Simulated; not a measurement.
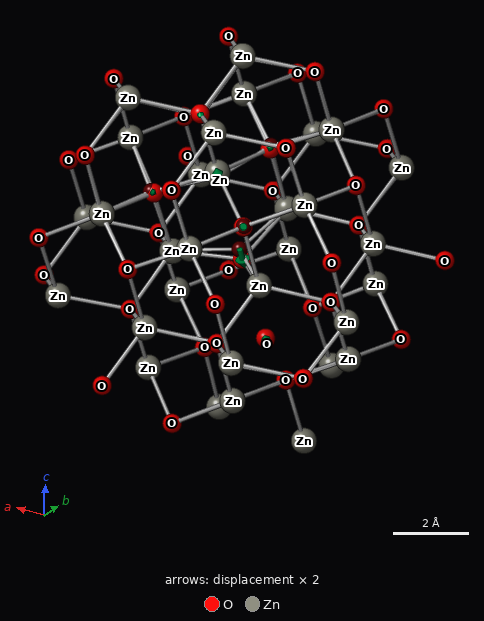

A relaxation of a defect cell of composition Zn23O25 (cell charge +1). The starting structure is drawn faded, the final one solid; green arrows show the displacements, magnified 2 times.

Style: ball-and-stick. Shown: the atoms within 5.8 Å of the atom that moves most (axes of the cell of the calculation (origin shifted)), from a free direction.

Case: O on a Zn site (b), charge +1, atoms relaxed at the host's cell.

These are results of DFT PBE, scalar-relativistic, plane waves, PAW, not measurements. Settings: plane-wave cutoff 420 eV; k-point mesh 2 × 2 × 2; occupations gaussian; smearing width 0.01 eV; mesh shifted by (0.5, 0.5, 0.5); collinear spin; atoms relaxed in a fixed cell; force threshold 0.025 eV/Å; at most 45 steps.

Atoms of which element are displaced furthest, and by how much?

Oxygen: up to 0.34 Å, against 0.16 Å for zinc.

What did the optimiser do to the structure, and how much energy did it gain?

The largest move is that of an O atom, 0.34 Å along [−1 −1 −1]. By element the largest moves are O 0.34 Å, Zn 0.16 Å. The cell stays as it was. Among the contacts that change: O–Zn 2.110 → 2.016 Å, O–Zn 1.912 → 1.939 Å, O–Zn 2.051 → 2.024 Å, O–Zn 2.036 → 2.063 Å. Bond angles that change, for instance: Zn–O–Zn 98.1° → 106.1°, O–Zn–O 94.2° → 101.9°, O–Zn–O 100.5° → 107.0°. After 8 accepted moves (9 points after the start) the energy has fallen by 60.7 meV per cell of the calculation. Largest force component: 0.14 eV/Å at the start, 0.02 eV/Å at the end. 1 step only repeated the SCF at the same geometry.

Limits of the set-up: the periodic images lie only 8.4 Å apart, so the values are limited by the cell's size; the cell is charged, on a uniform background, and energies carry no finite-size correction.

The PBE relaxation behind this (48 atoms in its input) took 3.9 min (wall time) on 4 threads (processor not recorded). Launch command: `dft run input.yaml --threads 4 --pin off --max-ram 6144MiB --backend cpu --events-out ev --progress --plain --runs-dir out`. The program was a development build.
